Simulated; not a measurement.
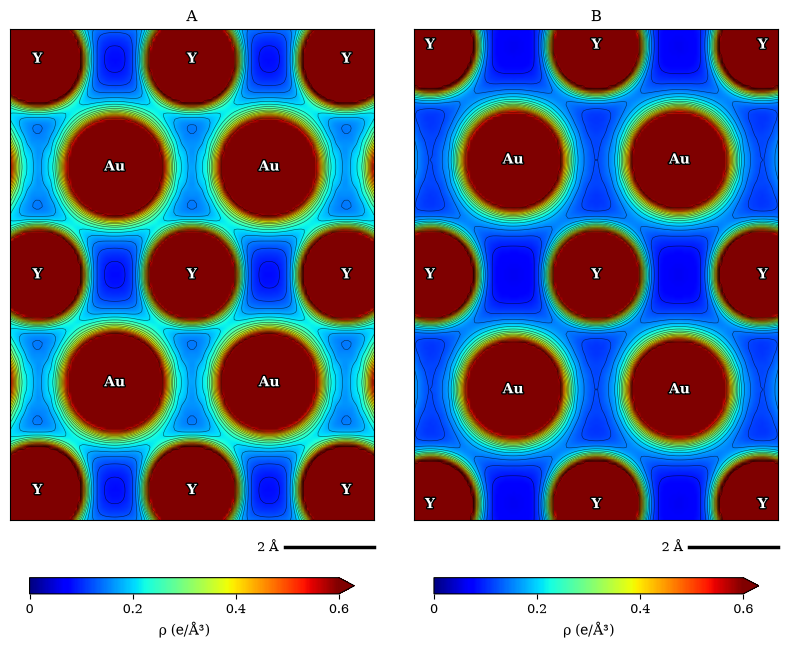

YAu. The valence pseudo-density of two cells that differ in size and shape, on the (011̄) plane of each (indices in the axes of the calculation cell), at one length scale and on one colour scale: B has 24.9 Å³ an atom and A 20.4.

Space group P4/mmm.

Computed with DFT r2SCAN, scalar-relativistic, plane waves, PAW.

Core electrons are frozen (PAW), and the valence fields are smoothed inside the atomic spheres.

The larger cell:

```xyz
2
Lattice="3.7370 0.0000 0.0000 0.0000 3.7370 0.0000 0.0000 0.0000 3.5590" Properties=species:S:1:pos:R:3 pbc="T T T"
Y     1.8685    1.8685    1.7795
Au    0.0000    0.0000    0.0000
```

The smaller cell: a = 3.470 Å, b = 3.470 Å, c = 3.381 Å, α = 90.00°, β = 90.00°, γ = 90.00°.

> What does the compression do to the bonding and the properties?

From the larger cell to the smaller, Y–Au goes from 3.19 to 2.98 Å, and the density at its midpoint from 0.17 to 0.23 e/Å³; the pressure goes from −6 to 15 GPa.

Run times: of two timed runs behind this (r2SCAN single point; inputs of 2 atoms), the shorter took 34 s of wall time and the longer 39 s, on one thread of Arm Neoverse V2. The hosts were shared, and the program was a development build.
